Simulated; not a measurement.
# AlPO4: structure and electronic properties, part 2 of 2

Aim: for AlPO4, find the equilibrium cell.

DFT PBE, scalar-relativistic, plane waves, PAW. The steps go on from the part before.

## Step 3: The relaxation

input.yaml

```yaml
crystal:
  lattice:
    - [5.1133435699, 0.0, 0.0]
    - [-2.5566717849, 4.4282854298, 0.0]
    - [0.0, 0.0, 11.25435508]
  atoms:
    - { symbol: Al, position: [0.5, 0.5, 0.16666667] }
    - { symbol: Al, position: [0.0, 0.5, 0.83333333] }
    - { symbol: Al, position: [0.5, 0.0, 0.5] }
    - { symbol: P, position: [0.5, 0.0, 0.0] }
    - { symbol: P, position: [0.5, 0.5, 0.66666667] }
    - { symbol: P, position: [0.0, 0.5, 0.33333333] }
    - { symbol: O, position: [0.77312001, 0.57912793, 0.74404649] }
    - { symbol: O, position: [0.80600792, 0.57912793, 0.25595351] }
    - { symbol: O, position: [0.22687999, 0.42087207, 0.74404649] }
    - { symbol: O, position: [0.42087207, 0.19399208, 0.07737983] }
    - { symbol: O, position: [0.42087207, 0.22687999, 0.58928684] }
    - { symbol: O, position: [0.80600792, 0.22687999, 0.41071316] }
    - { symbol: O, position: [0.19399208, 0.42087207, 0.25595351] }
    - { symbol: O, position: [0.19399208, 0.77312001, 0.41071316] }
    - { symbol: O, position: [0.77312001, 0.19399208, 0.92262017] }
    - { symbol: O, position: [0.57912793, 0.77312001, 0.58928684] }
    - { symbol: O, position: [0.57912793, 0.80600792, 0.07737983] }
    - { symbol: O, position: [0.22687999, 0.80600792, 0.92262017] }
basis:
  ecutwfc: 420
kpoints:
  mp_grid: { grid: [6, 6, 2] }
hamiltonian:
  xc: pbe
scf:
  occupations: { method: gaussian, width: 0.02 }
output:
  forces: true
  stress: true
  eigenvalues: true
  write_density: true
  write_potential: true
  elf: true
  volumetric_format: npy
relax:
  adjacent_minimum: "off"
  f_tol: 0.005
  max_steps: 80
  cell: { stress_tol: 0.05 }
```

On the command line:

```
> dft run input.yaml --threads 4 --pin off --max-ram 10240MiB --backend cpu --events-out ev --progress --plain --runs-dir out
```

The program printed:

```text
Warning: RAYON_NUM_THREADS=4 ignored (pool sized by the plan → 4); use --threads N
Engine: dft, aarch64-unknown-linux-gnu
Pseudopotentials: kind: paw
Pseudopotential: Al, paw, valence charge 3, recommended cutoff 420 eV (normal), Al.paw
Pseudopotential: P, paw, valence charge 5, recommended cutoff 420 eV (normal), P.paw
Pseudopotential: O, paw, valence charge 6, recommended cutoff 420 eV (normal), O.paw
Functional definition: PBE
  parameter kappa = 0.804
  parameter beta = 0.06672455060314922
  exchange = pbe_x(kappa = kappa, mu = beta*pi^2/3)
  correlation = pbe_c(beta = beta)
Crystal: 18 atoms, lattice volume = 254.836 Å³
Basis set: ecut = 420 eV, 5047 PW (Γ), exchange–correlation on 72×72×160 points (8 copies of the dense FFT grid, shifted against one another)
Bands: 66, of which v1, the nominal top of the filled ones, is band 48 counted from 1 (47 counted from 0)
Symmetry: 12 space group operations
Space group: P6422 (ITA 181), of the structure as read, at distance tolerance 6.3e-5 Å
k-points: 14 of 72
Non-local potential: Al, projectors of the file, l = 0: 2, l = 1: 2, l = 2: 1
Non-local potential: P, projectors of the file, l = 0: 2, l = 1: 2, l = 2: 2
Non-local potential: O, projectors of the file, l = 0: 2, l = 1: 2, l = 2: 1
PAW form: soft (Blöchl's): semilocal exchange-correlation on the pseudo side does not see the compensation charge
PAW one-centre angular grid: Al, 110 points (default); XC on 64 Gauss nodes
PAW one-centre angular grid: P, 110 points (default); XC on 64 Gauss nodes
PAW one-centre angular grid: O, 110 points (default); XC on 64 Gauss nodes
Initial density: superposition of atomic densities (neutral atoms: chi_scale 0, normalization atom), corrected by the library's trained network
Initial wavefunctions: pseudopotential atomic-orbital guess
Functional: x = pbe(κ = 0.804, μ = 0.2195149727645171), c = pbe(β = 0.06672455060314922)
SCF iter   1: F=—  HF=-10706.068954 eV  |F-HF|=—  |Δ(HF+E_count)|=         —  Δρ=1.35e-3  dr2=2.28e-3  ethr=1.77e-3  ⟨swp⟩=8.4  Hψ=4953  notcnv=0  defer=80
preconditioner: auto → Resta (q_TF=auto, 2.319 Å⁻¹)  ε∞=2.8  [insulator: Δε(μ)=5.666 eV  Ē_g=16.852 eV  σ=0.020 eV  W_gap=1.00  n_scr=50 (ndim 8)  ℏωp=22.8 eV  f_vac=0.213  D(μ)=0.00/eV (n_scr^D=0)  ε∞_Penn≈2.8]
SCF iter   2: F=—  HF=-10706.073082 eV  |F-HF|=—  |Δ(HF+E_count)|=   4.13e-3  Δρ=6.33e-4  dr2=4.30e-4  ethr=2.38e-6  ⟨swp⟩=3.1  Hψ=2119  notcnv=0  defer=162
SCF iter   3: F=—  HF=-10706.074543 eV  |F-HF|=—  |Δ(HF+E_count)|=   1.46e-3  Δρ=2.38e-4  dr2=9.34e-5  ethr=4.48e-7  ⟨swp⟩=2.0  Hψ=1338  notcnv=0  defer=162
SCF iter   4: F=—  HF=-10706.074557 eV  |F-HF|=—  |Δ(HF+E_count)|=   1.43e-5  Δρ=5.31e-5  dr2=6.46e-6  ethr=9.73e-8  ⟨swp⟩=2.0  Hψ=1267  notcnv=0  defer=162
SCF iter   5: F=—  HF=-10706.074565 eV  |F-HF|=—  |Δ(HF+E_count)|=   7.41e-6  Δρ=1.52e-5  dr2=5.23e-7  ethr=6.73e-9  ⟨swp⟩=2.1  Hψ=1375  notcnv=0  defer=162
SCF iter   6: F=-10706.074566 eV  HF=-10706.074566 eV  |F-HF|=3.01e-8  |Δ(HF+E_count)|=   1.04e-6  Δρ=2.33e-6  dr2=1.72e-8  ethr=1.04e-10  ⟨swp⟩=24.0  Hψ=8624  notcnv=0
SCF 1 converged in 6 iterations: F = -10706.074566 eV  dr2 = 1.72e-8
relax step   1: F+E_penalty+E_count = -10706.07456587 eV  Δ(F+E_penalty+E_count) = +0.000e0 eV  max|allowed force component| = 5.219e-1 eV/Å  Δτ_max = 0.0000 Å  P = +5.770 GPa  Ω = 254.836 Å³  (6 SCF iters, dr2 threshold 1.00e-7 eV, accepted)
[... from here on, the SCF cycles and remarks between the steps are left out ...]
relax step   2: F+E_penalty+E_count = -10706.17003116 eV  Δ(F+E_penalty+E_count) = -9.547e-2 eV  max|allowed force component| = 2.704e-1 eV/Å  Δτ_max = 0.0010 Å  P = +2.944 GPa  Ω = 258.699 Å³  energy of the carried Pulay correction = -1.322e-2 eV  (5 SCF iters, dr2 threshold 1.80e-6 eV, accepted)
relax step   3: F+E_penalty+E_count = -10706.19721150 eV  Δ(F+E_penalty+E_count) = -2.718e-2 eV  max|allowed force component| = 5.049e-2 eV/Å  Δτ_max = 0.0010 Å  P = +0.128 GPa  Ω = 262.818 Å³  energy of the carried Pulay correction = -2.709e-2 eV  (6 SCF iters, dr2 threshold 1.80e-6 eV, accepted)
relax step   4: F+E_penalty+E_count = -10706.19856302 eV  Δ(F+E_penalty+E_count) = -1.352e-3 eV  max|allowed force component| = 2.366e-2 eV/Å  Δτ_max = 0.0028 Å  P = -0.001 GPa  Ω = 262.772 Å³  energy of the carried Pulay correction = -2.694e-2 eV  (5 SCF iters, dr2 threshold 1.59e-7 eV, accepted)
relax step   5: F+E_penalty+E_count = -10706.19931055 eV  Δ(F+E_penalty+E_count) = -7.475e-4 eV  max|allowed force component| = 2.565e-3 eV/Å  Δτ_max = 0.0025 Å  P = -0.023 GPa  Ω = 262.655 Å³  energy of the carried Pulay correction = -2.655e-2 eV  (5 SCF iters, dr2 threshold 3.50e-8 eV, accepted)
relax step   6: F+E_penalty+E_count = -10706.23036905 eV  Δ(F+E_penalty+E_count) = -3.106e-2 eV  max|allowed force component| = 3.027e-3 eV/Å  Δτ_max = 0.0000 Å  P = +0.199 GPa  Ω = 262.655 Å³  stress off target by 2.03e-1 GPa  SCF on the basis re-selected at this cell (its energy is not comparable with the rows above)  (6 SCF iters)
relax step   7: F+E_penalty+E_count = -10706.22916087 eV  Δ(F+E_penalty+E_count) = +1.208e-3 eV  max|allowed force component| = 8.603e-3 eV/Å  Δτ_max = 0.0012 Å  P = +0.021 GPa  Ω = 263.084 Å³  energy of the carried Pulay correction = -1.473e-3 eV  (5 SCF iters, dr2 threshold 1.03e-7 eV, accepted)
relax step   8: F+E_penalty+E_count = -10706.22912997 eV  Δ(F+E_penalty+E_count) = +3.090e-5 eV  max|allowed force component| = 1.039e-4 eV/Å  Δτ_max = 0.0002 Å  P = +0.000 GPa  Ω = 263.096 Å³  energy of the carried Pulay correction = -1.514e-3 eV  (5 SCF iters, dr2 threshold 4.63e-9 eV, accepted)
relax step   9: F+E_penalty+E_count = -10706.23120063 eV  Δ(F+E_penalty+E_count) = -2.071e-3 eV  max|allowed force component| = 7.244e-5 eV/Å  Δτ_max = 0.0000 Å  P = +0.006 GPa  Ω = 263.096 Å³  stress off target by 5.96e-3 GPa  SCF on the basis re-selected at this cell (its energy is not comparable with the rows above)  (5 SCF iters)
basis re-selected at this cell: Δ(F+E_penalty+E_count) = -2.071e-3 eV, ΔP = +0.005 GPa vs the last step (what re-selecting the basis moved, of the pressure what is left beyond the Pulay correction that the steps carried, after the strain that the cell walked since its last selection, with what the two solves' SCF thresholds leave and, on support functions, any second-order correction that the steps lacked; it is no measure of the basis error at this ecutwfc). This SCF's stress stands 5.96e-3 GPa from its target on what of the cell is left free (relax.cell.stress_tol is 5.00e-2 GPa) and its largest allowed force component is 7.24e-5 eV/Å (relax.f_tol is 5.00e-3 eV/Å): within both
SCF converged after 5 iterations
Free energy (F): -10706.231201 eV
Harris-Foulkes:  -10706.231201 eV  (|F-HF|=2.00e-11)
Internal energy: -10706.231201 eV  (E = F + TS)
E sigma→0 (E₀):  -10706.231201 eV
Fermi energy:    3.990431 eV
--- Per-component energies (eV) ---
  E_band       = -551.678047
  E_kinetic    = 2447.449667
  E_local      = -6791.308722  (includes V_loc(G=0)·N_el)
  E_nonlocal   = 696.308243
  E_hartree    = 2490.034458
  E_xc         = -1197.283182
  E_vxc        = -1409.325310  (∫ρ·V_xc dr)
  E_paw        = -5017.697433  (= ΣΔE_a)
  E_vpaw       = -474.900938  (= ΣTr[D̂ρ^β])
  E_aug_tail   = 0.030489  (compensation charges beyond the density's cutoff)
  E_ewald      = -3333.764720
  E_smearing   = -0.000000  (= −TS)
  E_closure    = 0.000000  (closes the sum)
  Σ components = -10706.231201   (vs F -10706.231201, Δ=0.00e0)
--- Forces (eV/Å), atoms counted from 1 ---
  atom   1  Al    -0.00000000    -0.00000000    -0.00000000
  atom   2  Al     0.00000000    -0.00000000    -0.00000000
  atom   3  Al    -0.00000000     0.00000000     0.00000000
  atom   4  P     -0.00000000     0.00000000     0.00000000
  atom   5  P     -0.00000000    -0.00000000    -0.00000000
  atom   6  P      0.00000000    -0.00000000    -0.00000000
  atom   7  O     -0.00007228     0.00001969     0.00002318
  atom   8  O      0.00007228     0.00001969    -0.00002318
  atom   9  O      0.00007228    -0.00001969     0.00002318
  atom  10  O      0.00001908    -0.00007244     0.00002318
  atom  11  O     -0.00005319     0.00005275    -0.00002318
  atom  12  O      0.00005319     0.00005275     0.00002318
  atom  13  O     -0.00007228    -0.00001969    -0.00002318
  atom  14  O     -0.00005319    -0.00005275     0.00002318
  atom  15  O     -0.00001908    -0.00007244    -0.00002318
  atom  16  O      0.00005319    -0.00005275    -0.00002318
  atom  17  O     -0.00001908     0.00007244     0.00002318
  atom  18  O      0.00001908     0.00007244    -0.00002318
  max |Σ_I F_I| component: 1.16e-17 eV/Å
--- Stress (GPa, compression-positive) ---
        0.005957       0.000000      -0.000000
       -0.000000       0.005957      -0.000000
       -0.000000      -0.000000       0.004614
  P = ⅓ Tr σ = 0.0055 GPa (0.055 kbar)
--- Band table (eV; the first three rows and the last of 14) ---
  k-point 0: bands = ["-18.9480", "-18.7829", "-18.7829", "-16.5867", "-16.5867", "-16.3442", "-16.3442", "-16.3167", "-16.3078", "-16.2793", "-16.2634", "-16.2634", "-8.2095", "-7.3056", "-7.3056", "-5.0622", "-5.0622", "-4.6415", "-4.6415", "-4.5119", "-4.3212", "-4.1931", "-4.1931", "-3.7564", "-1.5590", "-1.5590", "-1.5568", "-1.3889", "-1.3889", "-1.2332", "-1.2008", "-0.9424", "-0.9424", "-0.8696", "-0.8696", "-0.6070", "-0.5504", "-0.5202", "-0.5202", "0.3412", "0.4672", "0.4672", "0.9020", "0.9020", "1.0128", "1.0934", "1.2423", "1.2423", "6.7257", "8.4559", "8.4559", "9.7220", "10.0356", "10.0356", "10.1056", "10.1056", "10.8516", "10.9336", "10.9336", "11.5168", "12.0317", "12.0317", "12.1557", "12.5333", "13.2531", "13.2531"]
[... 3 lines left out ...]
--- Relaxed structure (7 steps of the walk, 7 accepted, 2 SCFs on fresh bases) ---
  F+E_penalty+E_count = -10706.23120063 eV   max|allowed force component| = 7.244e-5 eV/Å   (the final SCF, on the basis selected at the relaxed cell)
  cell:  # Å, volume = 263.0959 Å³
    - [5.169402075992554, -2.9184027152717634e-11, -1.1274420665747014e-29]
    - [-2.584701037971003, 4.4768335202001595, 1.729308832596599e-18]
    - [-4.4166768269507766e-33, 4.394986717424245e-18, 11.36849068567962]
  atoms:
    - { symbol: Al, position: [0.5, 0.5, 0.16666666666666666] }
    - { symbol: Al, position: [-4.0904904265897725e-19, 0.5000000000000001, 0.8333333333333334] }
    - { symbol: Al, position: [0.5000000000000001, 1.615235296769135e-20, 0.5000000000000001] }
    - { symbol: P, position: [0.5000000000000001, 1.6152352590148704e-20, 7.191767389015302e-22] }
    - { symbol: P, position: [0.5, 0.5, 0.6666666666666666] }
    - { symbol: P, position: [-1.636196170635909e-19, 0.5000000000000001, 0.3333333333333333] }
    - { symbol: O, position: [0.7739327349188692, 0.5801805351334232, 0.7440627823808549] }
    - { symbol: O, position: [0.8062478002145538, 0.580180535133423, 0.25593721761914534] }
    - { symbol: O, position: [0.22606726508113073, 0.4198194648665769, 0.7440627823808549] }
    - { symbol: O, position: [0.4198194648665769, 0.19375219978544622, 0.07739611571418806] }
    - { symbol: O, position: [0.41981946486657684, 0.22606726508113067, 0.5892705509524787] }
    - { symbol: O, position: [0.8062478002145537, 0.22606726508113073, 0.41072944904752146] }
    - { symbol: O, position: [0.19375219978544622, 0.41981946486657695, 0.25593721761914534] }
    - { symbol: O, position: [0.19375219978544622, 0.7739327349188694, 0.41072944904752146] }
    - { symbol: O, position: [0.7739327349188693, 0.19375219978544622, 0.922603884285812] }
    - { symbol: O, position: [0.580180535133423, 0.7739327349188693, 0.5892705509524787] }
    - { symbol: O, position: [0.580180535133423, 0.8062478002145538, 0.07739611571418806] }
    - { symbol: O, position: [0.2260672650811308, 0.806247800214554, 0.922603884285812] }
```

Wall time 63 s (4 threads of Arm Neoverse V1, shared host); peak memory 0.76 GiB.

Step by step:

| step | energy from step 1 (eV/cell) | largest force component (eV/Å) | pressure (GPa) | volume (Å³) |
| --- | --- | --- | --- | --- |
| 1 | 0.0000 | 0.5219 | 5.77 | 254.84 |
| 2 | -0.0955 | 0.2704 | 2.94 | 258.70 |
| 3 | -0.1226 | 0.0505 | 0.13 | 262.82 |
| 4 | -0.1240 | 0.0237 | 0.00 | 262.77 |
| 5 | -0.1247 | 0.0026 | -0.02 | 262.65 |
| 6 | -0.1558 | 0.0030 | 0.20 | 262.65 |
| 7 | -0.1546 | 0.0086 | 0.02 | 263.08 |
| 8 | -0.1546 | 0.0001 | 0.00 | 263.10 |
| 9 | -0.1566 | 0.0001 | 0.01 | 263.10 |

Step 1 is the start. Steps 6, 9 each repeat the geometry before them on a plane-wave basis chosen anew, so the energy can jump there without any move.

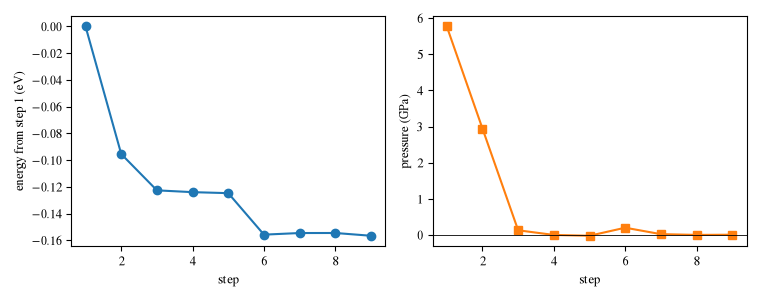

Energy and pressure along the relaxation.

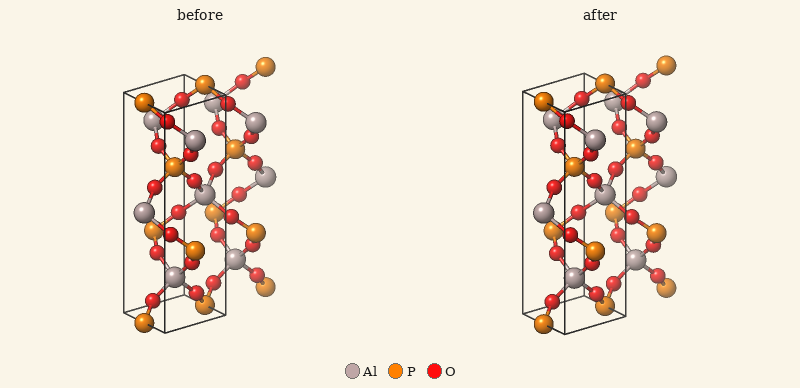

The structure before (left) and after (right) the relaxation, drawn at the same scale.

|  | before | after | change |
| --- | --- | --- | --- |
| a (Å) | 5.113 | 5.169 | +1.1 % |
| b (Å) | 5.113 | 5.169 | +1.1 % |
| c (Å) | 11.254 | 11.368 | +1.0 % |
| volume (Å³/atom) | 14.16 | 14.62 | +3.2 % |
| shortest distance (Å) | 1.519 | 1.538 | +1.2 % |
| space group (0.01 Å) | P6_422 | P6_422 | same |

Forces and stress were held to the start's 12 operations: a distortion of lower symmetry was not tested.

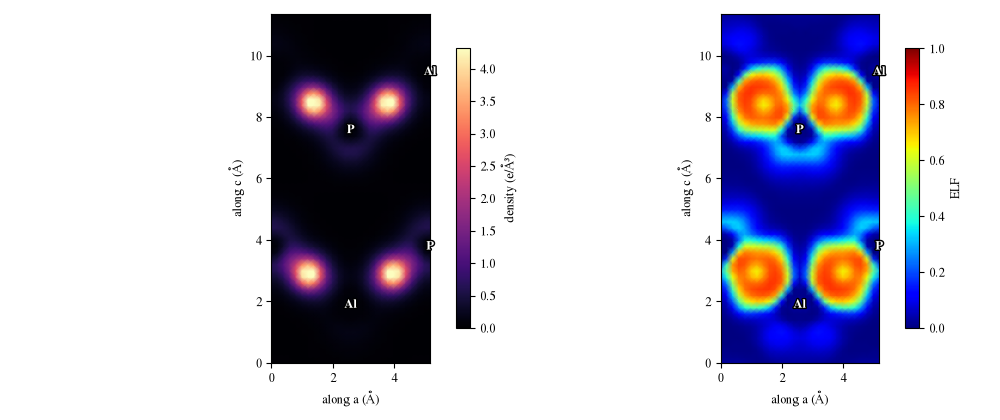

Density (left) and ELF (right) in a lattice plane of the grid's cell (edges 5.17 and 11.37 Å, at 0.500 of the third edge), which holds Al and P. Only atoms in the plane are labelled; the density scale stops at 4.31 e/Å³. Both are smooth fields of the valence electrons: close to the nuclei they are not physical.

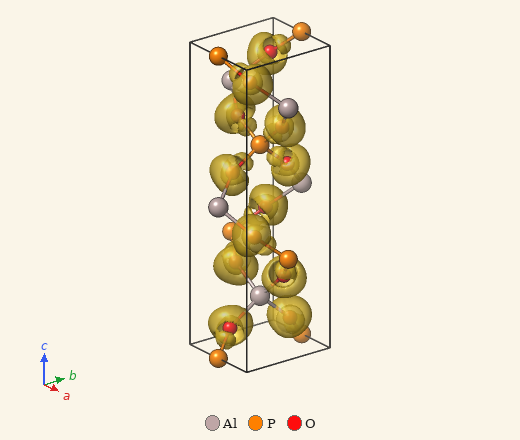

Surface of ELF = 0.80, drawn in one cell.

Outside the cores ELF peaks at 0.86 beside O, off the lines to its neighbours, 0.7 Å from O; 0.86 in the shell around O, 0.6 Å from O; 0.86 on the O–Al line, 0.6 Å from O.

## Step 4: Outcome

The summary covers parts 1 to 2. Changes of volume or cell count from the first structure of part 1.

```
                                                               quantity                                                                        value
                                                           relaxed cell  a = 5.169 Å, b = 5.169 Å, c = 11.368 Å, α = 90.00°, β = 90.00°, γ = 120.00°
                                                   space group (0.01 Å)                                                             P6_422 (No. 181)
                                                                 volume                                                                14.62 Å³/atom
formation energy (elements from runs with the same settings, not shown)                                                                -2.62 eV/atom
```

The relaxed volume is 3.2 % larger than at the start. Measured lattice constant a of AlPO4: 5.029 Å (a printed reference work, monograph). This calculation gives 5.169 Å (+2.8 %). Against the measured lattice constant c of AlPO4, 11.05 Å (a printed reference work, monograph), the calculated 11.368 Å is off by +2.9 %. That is the cell relaxed with PBE, without thermal expansion or zero-point motion.
